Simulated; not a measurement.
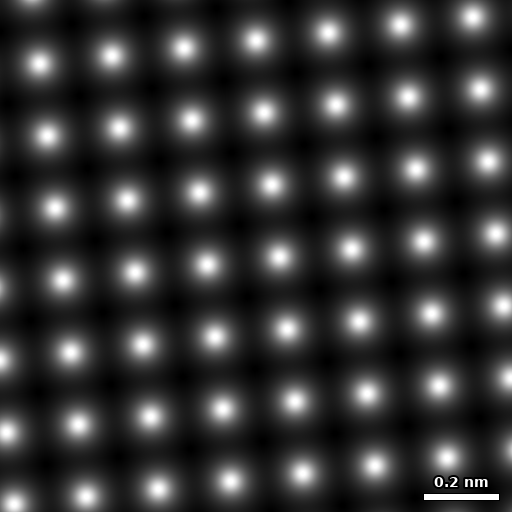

Map of the projected electrostatic potential of Pt (Fm-3m, No. 225) along [001]. Computed as the sum of neutral-atom potentials (tabulated electron scattering factors, B = 0.8 Å²) projected along the beam and smoothed by 0.25 Å; brighter is more positive. The display is stretched by a gamma of 0.6; percentages refer to the linear signal. Atomic positions: the end point of a relaxation with the program, DFT PBE, scalar-relativistic, plane waves, PAW.

Q: Describe what the image shows.

A: The columns repeat on a square net with a repeat of 1.99 Å (plane group p4mm). All columns are alike (Pt). The shortest distance between visible columns is 1.99 Å in projection. Along the beam the structure repeats every 3.97 Å.

The PBE cell relaxation behind this took 12 s of wall time on one thread (processor not recorded). The program was a development build.
